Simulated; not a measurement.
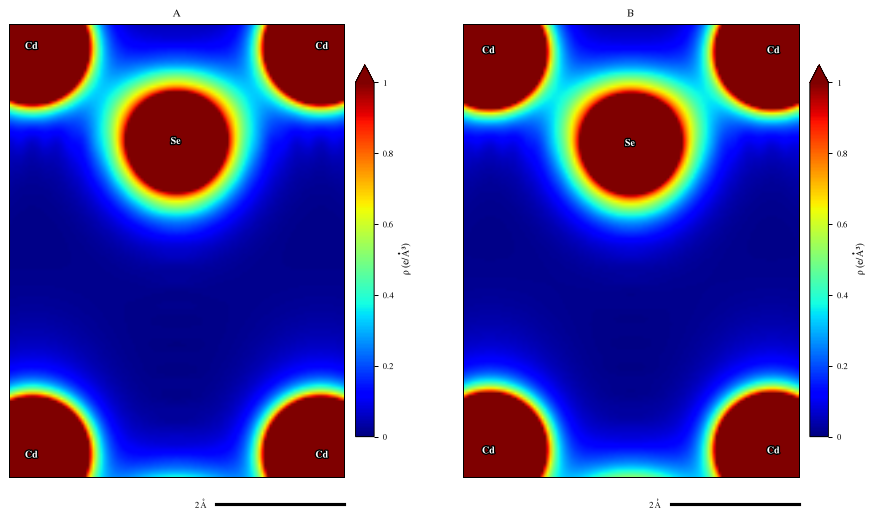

Cd2TeSe. The valence electron density of two cells that differ in size, on the (010) plane of each (indices in the axes of the calculation cell), at one length scale and on one colour scale: A has 32.9 Å³ an atom and B 31.0.

Level of theory: DFT r2SCAN, scalar-relativistic, plane waves, PAW.

What changes from the larger cell to the smaller?

From the larger cell to the smaller, the shortest Cd–Se contact goes from 2.71 to 2.66 Å, and the density at its midpoint from 0.34 to 0.37 e/Å³; the pressure goes from −1.3 to 1.5 GPa; the Kohn–Sham gap goes from 0.86 eV to 0.99 eV.

Cost: of two timed runs behind this (r2SCAN fixed-volume relaxation), the shorter took 5.4 min of wall time and the longer 5.5 min, on one thread of Arm Neoverse N1. Shared hosts; development build.
